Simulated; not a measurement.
System: NiI₂, space group R-3m (No. 166).

Starting cell:
```
CELL_PARAMETERS angstrom
1.94750 1.12439 6.54333
-1.94750 1.12439 6.54333
0.00000 -2.24878 6.54333
ATOMIC_POSITIONS crystal
Ni 0.00000 0.00000 0.00000
I 0.25000 0.25000 0.25000
I 0.75000 0.75000 0.75000
```

Input of one of the runs behind the figure:
```
crystal:
  lattice:
    - [1.9475002278, 1.1243897808, 6.54333]
    - [-1.9475002278, 1.1243897808, 6.54333]
    - [0.0, -4.4975591231, 13.08666]
  atoms:
    - { symbol: Ni, position: [0.0, 0.0, 0.0], spin: 2.0 }
    - { symbol: I, position: [0.25, 0.25, 0.125] }
    - { symbol: I, position: [0.75, 0.75, 0.375] }
    - { symbol: Ni, position: [0.0, 0.0, 0.5], spin: -2.0 }
    - { symbol: I, position: [0.25, 0.25, 0.625] }
    - { symbol: I, position: [0.75, 0.75, 0.875] }
basis:
  ecutwfc: 420
kpoints:
  mp_grid: { grid: [12, 12, 6] }
hamiltonian:
  xc: pbe
scf:
  occupations: { method: gaussian, width: 0.01 }
  lower_state_search: "off"
output:
  forces: true
  stress: true
  eigenvalues: true
  populations: true
  write_density: true
  write_potential: true
  elf: true
  volumetric_format: npy
magnetization:
  spin_polarized: true
```

Run as:
```bash
dft run input.yaml --threads 1 --pin off --max-ram 2560MiB --backend cpu --events-out ev --progress --plain --runs-dir out
```

How it was computed, with an electronic-structure code: several magnetic starts of one crystal ranked at fixed atoms, signs over the magnetic atoms (u up, d down), a propagation vector with a half doubling the cell with reversed moments; plane-wave DFT of a periodic cell. Level: PBE.

cell charge 0 e; exact exchange fraction 0; potentials PAW default; wave cutoff 420 eV; k mesh 12x12x12; occupation rule Gaussian; occupation width 0.01 eV.

The k mesh is that of the cell as given; doubled cells use half as many points along the doubled vectors; key: 1 = non-magnetic; 2 = ferromagnetic; 3 = parallel large; 4 = antiferromagnetic doubled q=(0 0 1/2); 5 = antiferromagnetic doubled q=(1/2 1/2 1/2); 6 = parallel small.

Predict the energy above the lowest of each magnetic start.

Among these starts the lowest is no. 5; the next, no. 4, is 8 meV/atom higher.

```json
{"magnetic start": "no. 1", "energy above the lowest (meV/atom)": "111", "largest site moment (μB)": "0.000", "final order": "non-magnetic"}
{"magnetic start": "no. 2", "energy above the lowest (meV/atom)": "12", "largest site moment (μB)": "1.289", "final order": "ferromagnetic"}
{"magnetic start": "no. 3", "energy above the lowest (meV/atom)": "12", "largest site moment (μB)": "1.289", "final order": "ferromagnetic"}
{"magnetic start": "no. 4", "energy above the lowest (meV/atom)": "8", "largest site moment (μB)": "1.250", "final order": "antiferromagnetic"}
{"magnetic start": "no. 5", "energy above the lowest (meV/atom)": "0", "largest site moment (μB)": "1.252", "final order": "antiferromagnetic"}
{"magnetic start": "no. 6", "energy above the lowest (meV/atom)": "12", "largest site moment (μB)": "1.289", "final order": "ferromagnetic"}
```

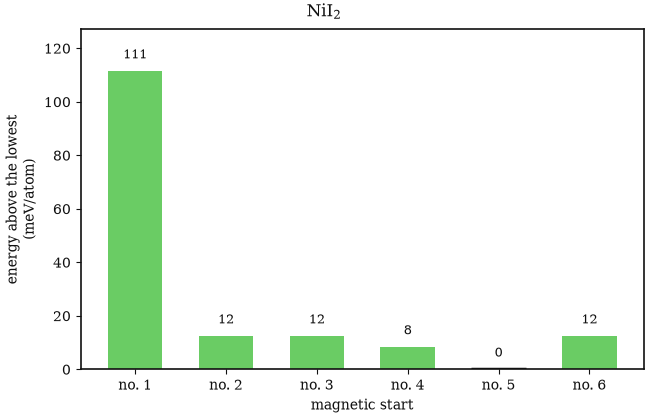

Run times: 6 timed runs behind this (PBE single point; inputs of 3 to 6 atoms) took 14 s to 3.6 min of wall time each (median 83 s), on one thread of Intel Xeon Platinum 8581C (Emerald Rapids). The hosts were shared, and the program was a development build.
